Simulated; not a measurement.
System: YbMn₂Sb₂, space group P-3m1 (No. 164).

Input of the run:
```
crystal:
  lattice:
    - [4.4580357596, 0.0, 0.0]
    - [-2.2290178798, 3.8607722188, 0.0]
    - [0.0, 0.0, 7.6540046762]
  atoms:
    - { symbol: Yb, position: [0.0, 0.0, 0.0] }
    - { symbol: Mn, position: [0.3333333333, 0.6666666667, 0.6171795188], spin: 4.29 }
    - { symbol: Mn, position: [0.6666666667, 0.3333333333, 0.3828204812], spin: -4.29 }
    - { symbol: Sb, position: [0.3333333333, 0.6666666667, 0.2586164144] }
    - { symbol: Sb, position: [0.6666666667, 0.3333333333, 0.7413835856] }
basis:
  ecutwfc: 420
  ecutrho_ratio: 4
kpoints:
  mp_grid: { grid: [8, 8, 4] }
  band_path:
    path:
      - [[0.0, 0.0, 0.0], [0.5, 0.0, 0.0], [0.33333333, 0.33333333, 0.0], [0.0, 0.0, 0.0], [0.0, 0.0, 0.5], [0.5, 0.0, 0.5], [0.33333333, 0.33333333, 0.5], [0.0, 0.0, 0.5]]
      - [[0.5, 0.0, 0.5], [0.5, 0.0, 0.0]]
      - [[0.33333333, 0.33333333, 0.5], [0.33333333, 0.33333333, 0.0]]
    npoints: 6
hamiltonian:
  xc: pbesol
  hubbard: { sites: [{ species: Yb, l: f, u_eff: 7.0 }] }
scf:
  occupations: { method: gaussian, width: 0.05 }
  lower_state_search: "off"
output:
  forces: true
  stress: true
  eigenvalues: true
  populations: true
  hubbard: { sites: [{ species: Yb, l: f }] }
  eigenstates:
    nscf_kmesh: { grid: [8, 8, 4] }
    top_band: c83
    exchange_couplings: { magnetic: [{ site: 1 }, { site: 2 }] }
    magnetocrystalline_anisotropy: {}
magnetization:
  spin_polarized: true
checkpoint:
  read: start.run
  write: ck
  compress: false
  write_wavefunctions: false
  write_every: 100000
```

Launched with:
```bash
dft run input.yaml --threads 8 --pin off --max-ram 15360MiB --backend cpu --events-out ev --progress --plain --runs-dir out
```

Computed with an electronic-structure code: plane-wave density functional theory, PAW datasets, Gaussian smearing 0.05 eV: exchange couplings of a collinear magnet by the force theorem, energy is minus the sum of J e_i.e_j over ordered pairs of unit vectors (each pair twice, positive J parallel). Level: PBEsol+U, collinear spin. Hubbard U_eff: Yb 7 eV. The state reached is antiferromagnetic.

PAW set soft_2; wave cutoff 420 eV; k mesh 8×8×4.

What does the calculation give for the exchange couplings J of atom 2 (Mn) to its nearest 10 shells of magnetic neighbours? The cases: 3.14 Å; 4.46 Å; 5.45 Å; 6.40 Å; 7.04 Å; 7.65 Å; 7.72 Å; 7.80 Å; 8.86 Å; 8.92 Å.

The nearest shell has J = −32.1 meV, which favours antiparallel moments. The least value, −32.1 meV, is that of 3.14 Å, and the largest, 0.8 meV, that of 8.92 Å.

```tsv
neighbour shell	exchange coupling J (meV)	number of such neighbours	partner atom
3.14 Å	-32.1	3	3
4.46 Å	-12.5	6	2
5.45 Å	-3.4	3	3
6.40 Å	0.2	3	3
7.04 Å	0.1	6	3
7.65 Å	0.7	2	2
7.72 Å	0.3	6	2
7.80 Å	-2.1	3	3
8.86 Å	-0.2	12	2
8.92 Å	0.8	6	2
```

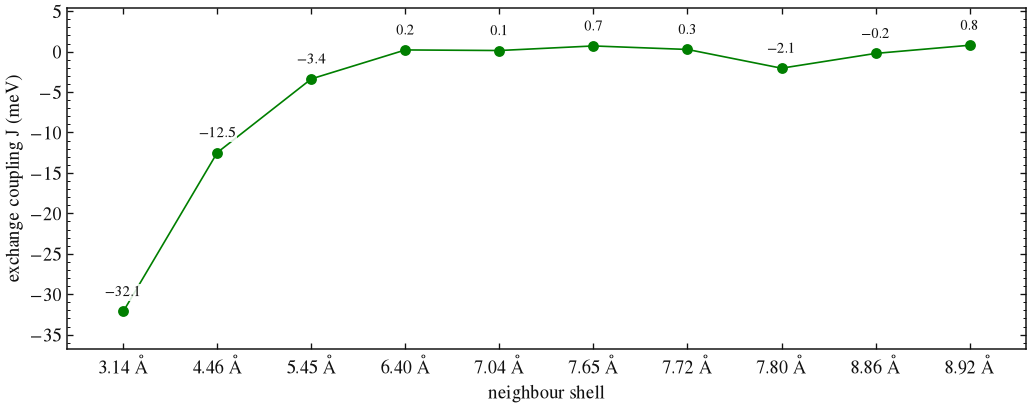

Keep in mind: a known weakness of the program can leave such a cell on a higher state; atoms are far from equilibrium in this cell; couplings not converged in the mesh; filled bands differ between k-points; no spin-orbit coupling, which matters for these elements; state of the open shells carried from another run.

The PBEsol+U single point behind this (5 atoms in its input) took 3.6 min of wall time on 8 threads of Intel Xeon at 2.7 GHz, with a peak memory of 5.4 GiB. The host was shared, so the time is rough. The program was a development build.
